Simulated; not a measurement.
**AlGaAs₂: single-point calculation (part 2 of 2)**

Continued. System: AlGaAs₂ (slab, 8 atoms in the cell). Method: DFT PBEsol, scalar-relativistic, plane waves, PAW, no spin polarisation; cutoff 420 eV, 9×9×1 k-mesh, Gaussian smearing of 0.05 eV. The structure derives from a Materials Project entry. It belongs to a series of runs on one base structure; here: (0 0 1) slab cut from the bulk.

Geometry of the input (Å; fractional positions):
```
4.0085  0.0000  0.0000
-2.0043  3.4715  0.0000
0.0000  0.0000  25.6353
Ga 0.3333  0.6667  0.2926
As 0.6667  0.3333  0.3246
Al 0.6667  0.3333  0.4205
As 0.0000  0.0000  0.4521
Ga 0.0000  0.0000  0.5479
As 0.3333  0.6667  0.5799
Al 0.3333  0.6667  0.6758
As 0.6667  0.3333  0.7074
```

Output, continued:
```
--- Per-component energies (eV) ---
  E_band       = -1736.612284
  E_kinetic    = 688.591084
  E_local      = -70488.199771  (includes V_loc(G=0)·N_el)
  E_nonlocal   = -1801.891291
  E_hartree    = 35128.763510
  E_xc         = -528.413015
  E_vxc        = -488.507547  (∫ρ·V_xc dr)
  E_paw        = -11978.620100  (= ΣΔE_a)
  E_vpaw       = 97.726137  (= ΣTr[D̂ρ^β])
  E_aug_tail   = -0.000231  (compensation charges beyond the density's cutoff)
  E_efield     = 0.007506  (sawtooth field / dipole correction)
  E_vefield    = -1.831556  (∫n·V_field dr)
  E_ewald      = 21185.892369
  E_core_change = 5.629948  (= ΣΔE_core)
  E_smearing   = -0.012786  (= −TS)
  E_closure    = -0.000000  (closes the sum)
  Σ components = -27788.252775   (vs F -27788.252775, Δ=0.00e0)
--- Forces (eV/Å), atoms counted from 1 ---
  atom   1  Ga     0.00000000    -0.00000000     0.33433473
  atom   2  As    -0.00000000    -0.00000000    -0.63898906
  atom   3  Al     0.00000000    -0.00000000     0.42389233
  atom   4  As    -0.00000000    -0.00000000    -0.38929395
  atom   5  Ga     0.00000000    -0.00000000     0.37008864
  atom   6  As    -0.00000000    -0.00000000    -0.42665798
  atom   7  Al     0.00000000    -0.00000000     0.33634433
  atom   8  As    -0.00000000     0.00000000    -0.00971410
  max |Σ_I F_I| component: 4.95e-6 eV/Å
--- Stress (GPa, compression-positive) ---
       -0.392445      -0.000000       0.000000
       -0.000000      -0.392445       0.000000
        0.000000       0.000000       0.787746
  P = ⅓ Tr σ = 0.0010 GPa (0.010 kbar)
--- Band table (eV; the first three rows and the last of 12) ---
  k-point 0: bands = ["-34.4665", "-34.4533", "-34.4533", "-34.4411", "-34.4411", "-33.8925", "-33.8790", "-33.8790", "-33.8612", "-33.8612", "-33.6037", "-33.6037", "-33.5830", "-33.5797", "-33.5797", "-32.7713", "-32.7713", "-32.7651", "-32.7609", "-32.7609", "-13.9643", "-13.9168", "-13.9168", "-13.8598", "-13.8598", "-13.3751", "-13.2909", "-13.2909", "-13.2361", "-13.2361", "-11.3622", "-10.8346", "-10.0601", "-9.0788", "-4.7202", "-3.4281", "-1.3685", "-0.0858", "-0.0858", "0.2964", "0.2964", "0.5773", "0.9353", "0.9353", "1.5581", "1.5581", "1.7618", "2.3561", "2.7083", "3.3973", "4.2072", "4.9896", "4.9896", "5.1227", "5.4297", "5.4297"]
  k-point 1: bands = ["-34.4664", "-34.4533", "-34.4533", "-34.4411", "-34.4409", "-33.8924", "-33.8791", "-33.8790", "-33.8612", "-33.8611", "-33.6037", "-33.6035", "-33.5829", "-33.5798", "-33.5797", "-32.7713", "-32.7712", "-32.7650", "-32.7609", "-32.7609", "-13.9664", "-13.9186", "-13.9156", "-13.8608", "-13.8574", "-13.3731", "-13.2971", "-13.2887", "-13.2373", "-13.2349", "-11.2465", "-10.7226", "-9.9621", "-8.9826", "-4.6642", "-3.4498", "-1.6170", "-0.9312", "-0.6107", "-0.3272", "-0.1676", "0.1217", "0.6701", "0.7302", "1.1620", "1.4063", "1.8707", "3.0349", "3.4994", "3.9710", "4.6081", "4.9257", "5.2148", "5.2527", "5.3105", "5.5448"]
  k-point 2: bands = ["-34.4662", "-34.4535", "-34.4533", "-34.4411", "-34.4406", "-33.8922", "-33.8792", "-33.8790", "-33.8612", "-33.8607", "-33.6037", "-33.6031", "-33.5826", "-33.5799", "-33.5797", "-32.7714", "-32.7709", "-32.7648", "-32.7610", "-32.7607", "-13.9758", "-13.9188", "-13.9133", "-13.8633", "-13.8507", "-13.3695", "-13.3105", "-13.2838", "-13.2406", "-13.2309", "-10.9172", "-10.4077", "-9.6902", "-8.7167", "-4.5998", "-3.7666", "-2.6455", "-2.0576", "-1.6413", "-0.9789", "-0.7971", "-0.2864", "-0.2342", "0.3108", "1.0523", "1.1815", "1.7118", "3.1628", "3.6377", "4.0136", "4.5890", "5.1273", "5.5484", "5.7758", "5.9496", "6.1862"]
  k-point 11: bands = ["-34.4657", "-34.4536", "-34.4534", "-34.4404", "-34.4404", "-33.8916", "-33.8794", "-33.8792", "-33.8605", "-33.8604", "-33.6031", "-33.6029", "-33.5821", "-33.5800", "-33.5799", "-32.7711", "-32.7708", "-32.7642", "-32.7608", "-32.7608", "-13.9999", "-13.9155", "-13.9076", "-13.8624", "-13.8424", "-13.3666", "-13.3279", "-13.2822", "-13.2391", "-13.2272", "-9.6538", "-9.4309", "-8.8139", "-7.9127", "-5.6080", "-5.0110", "-4.4674", "-3.3354", "-2.9936", "-2.6384", "-2.2884", "-1.5643", "-1.3955", "-0.8699", "-0.4666", "1.2704", "1.3079", "3.7125", "4.2025", "4.7750", "5.2222", "6.2081", "6.2349", "6.7282", "6.9356", "7.4501"]
```

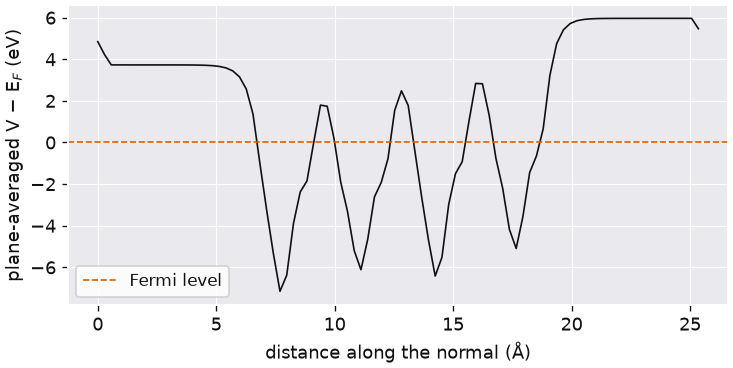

Fig. 1: Plane average of the electrostatic potential energy of an electron across the cell, from the Fermi level. The vacuum level lies 5.96 eV above the Fermi level on the upper side and 3.72 eV on the lower.

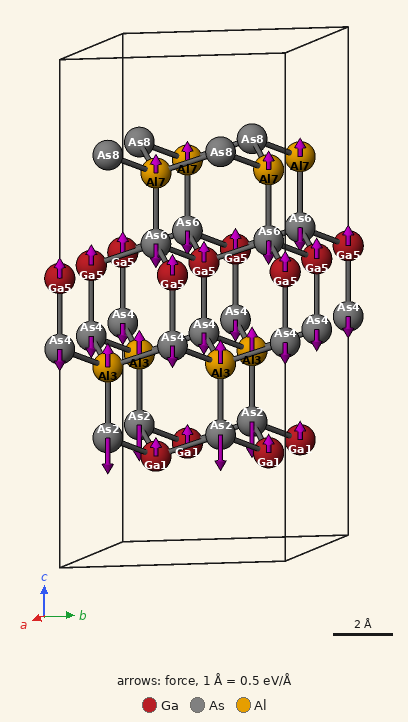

Fig. 2: Forces on the atoms as pink arrows (ball-and-stick view of the 2 × 2 repeat of the cell, with the vacuum cut short, seen slightly off an axis; atoms are numbered from 1 in the order of the input); the smallest are left out. The largest act on As2 (0.64 eV/Å); As6 (0.43 eV/Å); Al3 (0.42 eV/Å); As4 (0.39 eV/Å), among others. The geometry is not a stationary point of this energy.

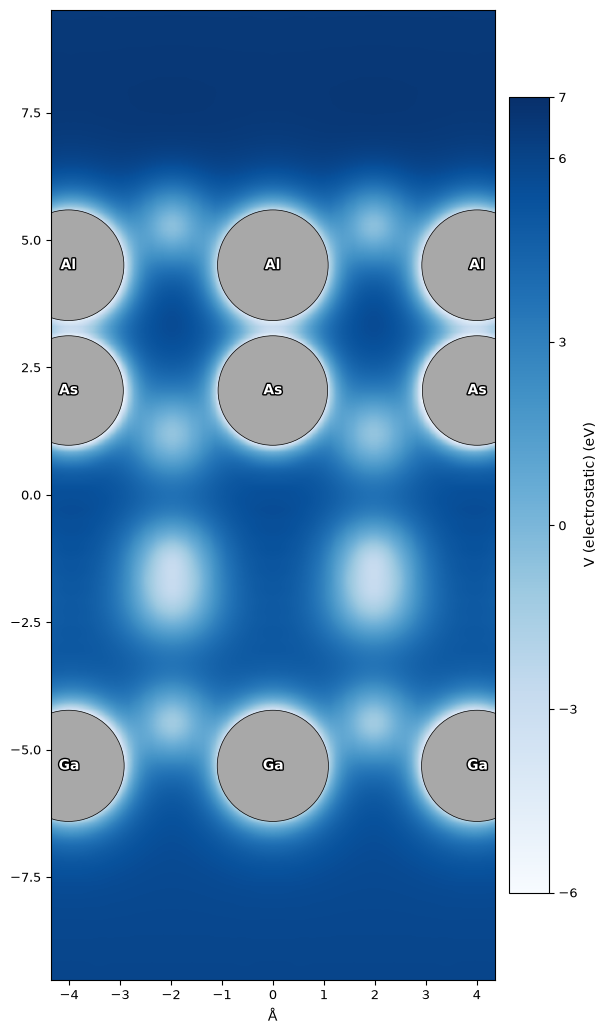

Fig. 3: Electrostatic potential energy of an electron on the (11̄0) plane of the calculation cell, a cut from vacuum to vacuum. Grey discs, where drawn, cover atomic cores. Atoms in the plane: Ga, As and Al. In a PAW calculation such maps are meaningful between the atoms, not at the nuclei.

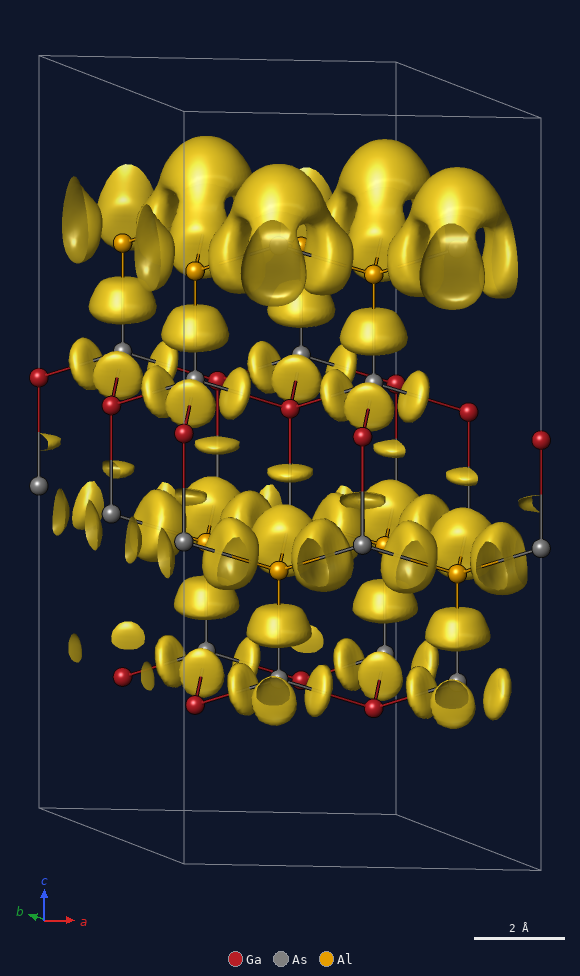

Fig. 4: Isosurface of the electron localisation function at 0.7 (yellow), seen slightly off an axis. Only the valence region is drawn (cores and ρ < 0.01 e/Å³ removed). Sticks mark near contacts. Profiles from the grid: Al–As (2.45 Å): the ELF peaks at about 0.90 between the atoms (localised, shared-pair bonding). Ga–As (2.45 Å): the ELF peaks at about 0.75 between the atoms, as expected for localised, shared-pair bonding.

The PBEsol single point behind this (8 atoms in its input) took 30 s of wall time on one thread of Arm Neoverse V2, with a peak memory of 0.58 GiB. Command: `dft run input.yaml --threads 1 --pin off --max-ram 2560MiB --backend cpu --events-out ev --progress --plain --runs-dir out`. The host was shared, so the time is rough. The program was a development build.
